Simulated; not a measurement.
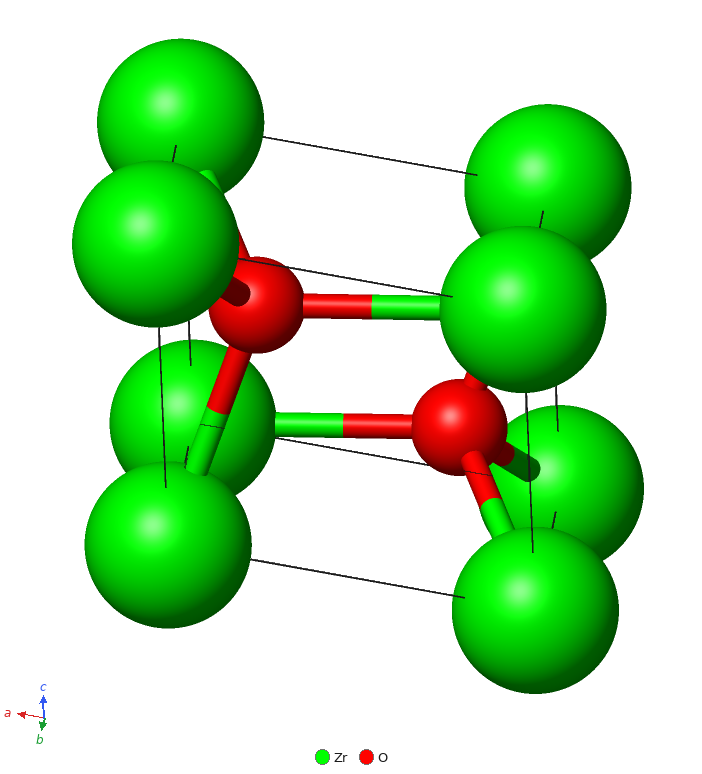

Drawn in the ball-and-stick manner and seen from a general direction. Thin lines show the simulation cell, with boundary atoms drawn in all their periodic places.

Here is the input:
```yaml
crystal:
  lattice:
    - [0.0, 2.4840681808, 2.4840681808]
    - [2.4840681808, 0.0, 2.4840681808]
    - [2.4840681808, 2.4840681808, 0.0]
  atoms:
    - { symbol: Zr, position: [0.0, 0.0, 0.0] }
    - { symbol: O, position: [0.25, 0.25, 0.25] }
    - { symbol: O, position: [0.75, 0.75, 0.75] }
basis:
  ecutwfc: 420
kpoints:
  mp_grid: { grid: [8, 8, 8] }
hamiltonian:
  xc: pbe
scf:
  occupations: { method: fixed }
output:
  eigenvalues: true
phonons:
  method: dfpt
  dielectric: true
  rigid_motions: translations
  eigenvectors: true
```
Run as:
```sh
dft run input.yaml --threads 1 --pin off --max-ram 3072MiB --backend cpu --events-out ev --progress --plain --runs-dir out
```

Setup: DFT PBE, scalar-relativistic, plane waves, PAW; a cutoff energy of 420 eV, an 8×8×8 sampling of the Brillouin zone, no spin polarisation.

Predict the gap.

An insulator at this level, with a gap of 3.56 eV on the k-mesh (the true edges may lie between mesh points, so the gap can be somewhat smaller).

What is the optical dielectric constant?

ε∞ averages 5.7.

Provenance: a structure as deposited in the Crystallography Open Database. The cell was then strained or its atoms displaced on purpose. It was run through an electronic-structure code as a DFT input.

The PBE phonon run behind this took 26 s on one thread of Intel Xeon Platinum 8259CL (Skylake/Cascade Lake), with a peak memory of 0.55 GiB. The host was shared with other jobs. The program was a development build.
